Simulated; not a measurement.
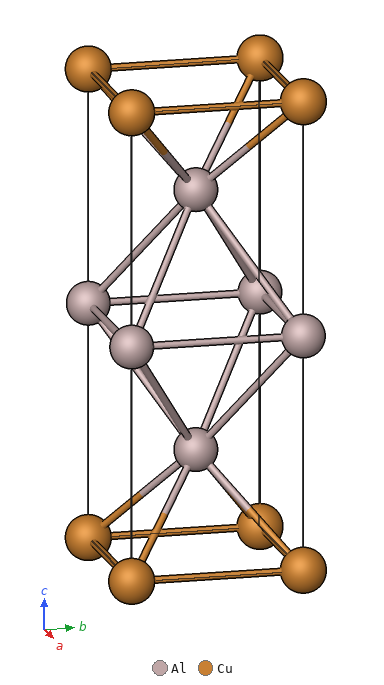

This ball-and-stick model is shown slightly off an axis. The box is the simulation cell; atoms on or close to its faces, edges and corners are drawn wherever they repeat.

```
CELL_PARAMETERS angstrom
2.77378 0.00000 0.00000
0.00000 2.77378 0.00000
0.00000 0.00000 7.59186
ATOMIC_POSITIONS crystal
Al 0.00000 0.00000 0.50000
Al 0.50000 0.50000 0.22264
Al 0.50000 0.50000 0.77736
Cu 0.00000 0.00000 0.00000
```

All computed values are from DFT r2SCAN, scalar-relativistic, plane waves, PAW. Settings: a 500 eV plane-wave basis, a 16×16×6 k-point grid, Gaussian smearing of 0.1 eV, no spin polarisation.

Question: Predict the Bader charges.

Answer: Al +0.02 to +0.64 e; Cu -1.30 e.

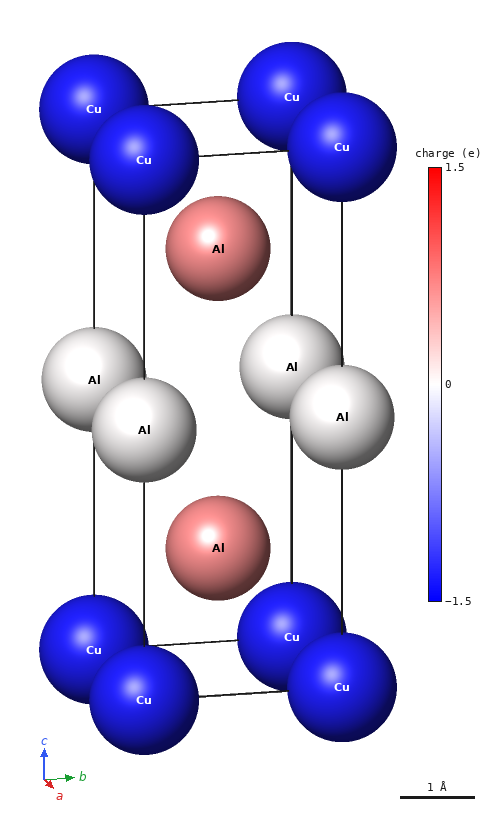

The atoms coloured by those charges.

It goes back to a structure listed in the Materials Project. Earlier steps of the study may have refined or changed the cell and positions. A calculation with the program used it as input.

A run of the r2SCAN single point behind this (4 atoms in its input) took 52 s of wall time on one thread of AMD EPYC 9R45 (Zen 5), with a peak memory of 0.86 GiB. The host was shared, so the time is rough. The program was a development build.
